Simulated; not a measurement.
System: BaTiO3, space group P4mm (No. 99), 5 atoms in the cell. The cell is scaled at fixed shape and fractional positions. At 12.86 Å³/atom, a = 4.000 Å, c = 4.018 Å (tetragonal axes). Computed with an electronic-structure code: revPBE, built-in PAW, no spin polarisation, no spin-orbit coupling, 7×7×7 k mesh, 420 eV cutoff, Fermi-Dirac smearing of 0.05 eV.

At 12.86 Å³/atom the direct gap is 2.11 eV (Γ).

How does this gap move from 12.08 Å³/atom to 13.63 Å³/atom?

Γ falls by 0.16 eV. A straight line against ln V has a slope of −1.4 eV at Γ.

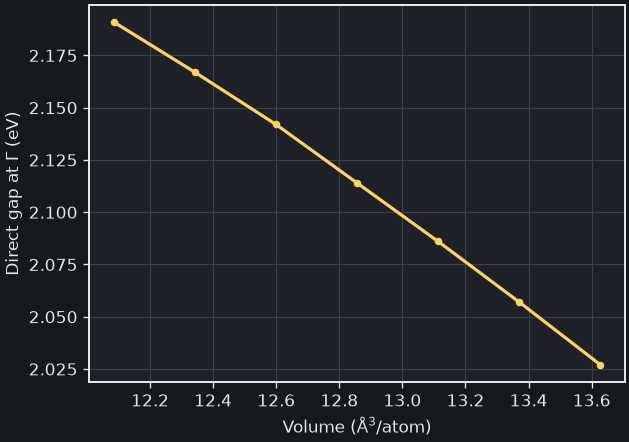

Direct gap at Γ.

```
       volume  Γ (eV)
12.08 Å³/atom    2.19
12.34 Å³/atom    2.17
12.60 Å³/atom    2.14
12.86 Å³/atom    2.11
13.11 Å³/atom    2.09
13.37 Å³/atom    2.06
13.63 Å³/atom    2.03
```

The smallest gap on the k mesh is 2.10, 2.05, 2.00, 1.96, 1.91, 1.87 and 1.82 eV in turn; it lies up to 0.21 eV under the lowest value plotted. The PAW data sets were made with another functional. LDA, GGA and most meta-GGA functionals understate gaps. A mesh with an odd division misses points of the zone boundary, where a smaller gap can lie.

Wall-clock times with 5 atoms in the input: revPBE single point (6 runs), 5.5 to 8.4 s each on 2 threads of Arm Neoverse N1; revPBE band structure, 15 s on 2 threads of Arm Neoverse V1. This isn't a like-for-like benchmark. The hosts were shared with other jobs. The program was a development build.
